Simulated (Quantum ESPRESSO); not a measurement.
# A series of single points on CO2

System: CO2 (I-42d, 6 atoms in the cell).
Method: Kohn-Sham DFT of a periodic cell, LDA, GBRV 1.5 LDA, no spin polarisation (Quantum ESPRESSO 7.5).

The 7 runs differ only in the geometry, by an even scaling of the cell at fixed fractional positions. The structure derives from a Materials Project entry.

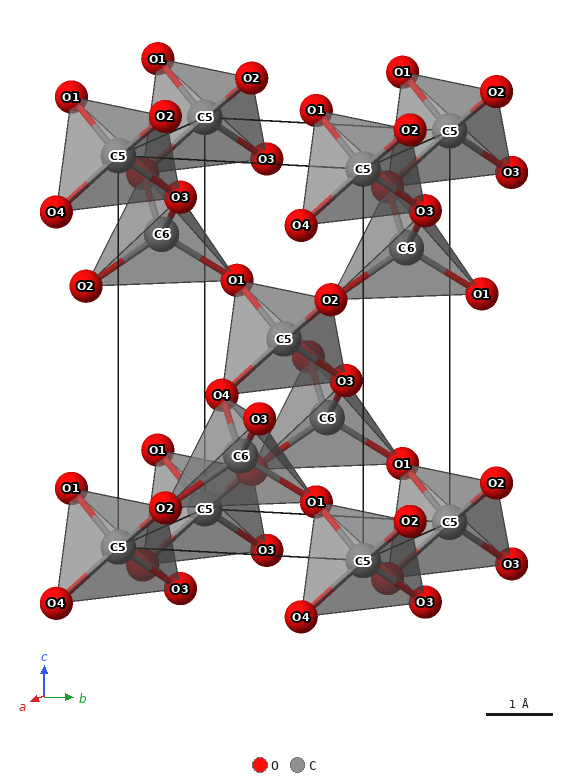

Figure 1. The structure of run 4 (polyhedral view of the cell 2 times as large as that of the calculation, set on its symmetry axes, seen slightly off an axis; polyhedra are completed across the faces of the cell; atoms are numbered from 1 in the order of the input). An atom can appear more than once, as a periodic image.

### Input of run 4
```
&CONTROL
  calculation = 'scf'
  prefix = 'pwscf'
  outdir = './tmp'
  pseudo_dir = './pseudo'
  tstress = .true.
  disk_io = 'nowf'
/
&SYSTEM
  ibrav = 0
  nat = 6
  ntyp = 2
  ecutwfc = 45
  ecutrho = 360
  nbnd = 24
  occupations = 'smearing'
  smearing = 'fd'
  degauss = 0.00367493
/
&ELECTRONS
  conv_thr = 1.2d-09
  electron_maxstep = 120
  mixing_beta = 0.5
/
ATOMIC_SPECIES
O     15.9990 o_lda_v1.2.uspp.F.UPF
C     12.0110 c_lda_v1.2.uspp.F.UPF
CELL_PARAMETERS angstrom
  -1.9747270000    1.9747270000    3.0140580000
   1.9747270000   -1.9747270000    3.0140580000
   1.9747270000    1.9747270000   -3.0140580000
ATOMIC_POSITIONS crystal
O      0.8750000000    0.9597980000    0.5847980000
O      0.3750000000    0.2902020000    0.4152020000
O      0.0402020000    0.6250000000    0.9152020000
O      0.7097980000    0.1250000000    0.0847980000
C      0.0000000000    0.0000000000    0.0000000000
C      0.7500000000    0.2500000000    0.5000000000
K_POINTS automatic
9 9 9 0 0 0
```

Command:
```bash
OMP_NUM_THREADS=1 mpirun -n 2 pw.x -nk 2 -in pw.in > pw.out
```

Run 6 differs from it as follows:
```diff
-  -1.9747270000    1.9747270000    3.0140580000
-   1.9747270000   -1.9747270000    3.0140580000
-   1.9747270000    1.9747270000   -3.0140580000
+  -2.0007132300    2.0007132300    3.0537212064
+   2.0007132300   -2.0007132300    3.0537212064
+   2.0007132300    2.0007132300   -3.0537212064
```

### Results, with one run withheld

```csv
run,volume per atom (Å³),"free energy per atom, from the lowest run given (meV)",pressure (GPa),gap on the mesh (eV)
1,7.366,2.10,4.87,7.70
2,7.522,0.00,−1.48,7.63
3,7.679,3.84,−7.18,7.55
4,7.836,12.97,−12.29,7.47
5,7.992,26.89,−16.87,7.38
6,8.149,?,?,?
7,8.306,67.06,−24.66,7.21
```

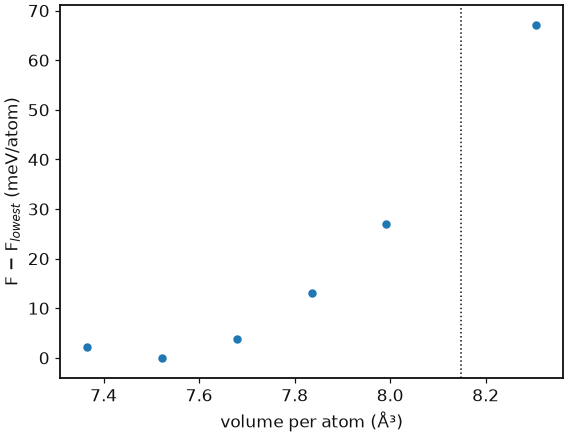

Figure 2. Free energy per atom of the runs given; the dotted line marks run 6.

Estimate the energy of run 6 from the others.

A cubic polynomial in V^(−2/3) (the Birch–Murnaghan form), fitted to the 6 runs given, misses them by at most 0.04 meV per atom. With x = V^(−2/3) − 0.25484 Å⁻², it reads F = 8.7323 − 2828.8 x + 2.2574e+05 x² + 1.8209e+05 x³ (meV per atom). At run 6 it gives 45.06 meV per atom, and the run itself gives 45.06. The slope of the fit gives a pressure −dF/dV of −20.59 GPa there, and the run prints −20.98 GPa. The two needn't agree exactly: the fit is approximate, and the printed stress carries an error of its own. The fit has its minimum at 7.497 Å³ per atom, where V d²F/dV² gives 297 GPa. Cell shape and fractional positions are held, so this is the stiffness under even scaling; the relaxed bulk modulus wasn't computed. The gap on the mesh goes, without turning, from 7.70 eV in run 1 to 7.21 eV in run 7; run 6 has 7.29 eV. These are gaps of this functional on this mesh, which can miss the band edges; they aren't the measured gap.

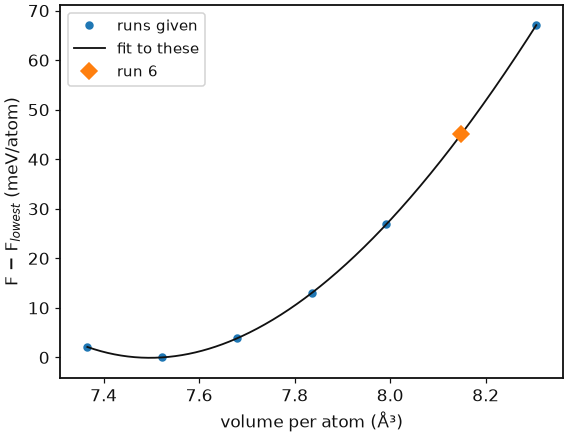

Figure 3. The fit and the withheld run.

### Some lines of the output (run 6)
```
[...]
     number of k points=    75  Fermi-Dirac smearing, width (Ry)=  0.0037
     total energy              =    -151.84313885 Ry
     total energy              =    -152.02567462 Ry
     total energy              =    -152.04343911 Ry
     total energy              =    -152.04371794 Ry
     total energy              =    -152.04375627 Ry
     total energy              =    -152.04375766 Ry
     total energy              =    -152.04375774 Ry
     total energy              =    -152.04375775 Ry
     the Fermi energy is     9.3196 ev
!    total energy              =    -152.04375775 Ry
     The total energy is F=E-TS. E is the sum of the following terms:
     Computing stress (Cartesian axis) and pressure
          total   stress  (Ry/bohr**3)                   (kbar)     P=     -209.79
```

Cost: 7 timed runs behind this (LDA single point; inputs of 6 atoms) took 28 to 31 s of wall time each (median 30 s), on 2 MPI ranks of Arm Neoverse V1. The hosts were shared with other jobs.
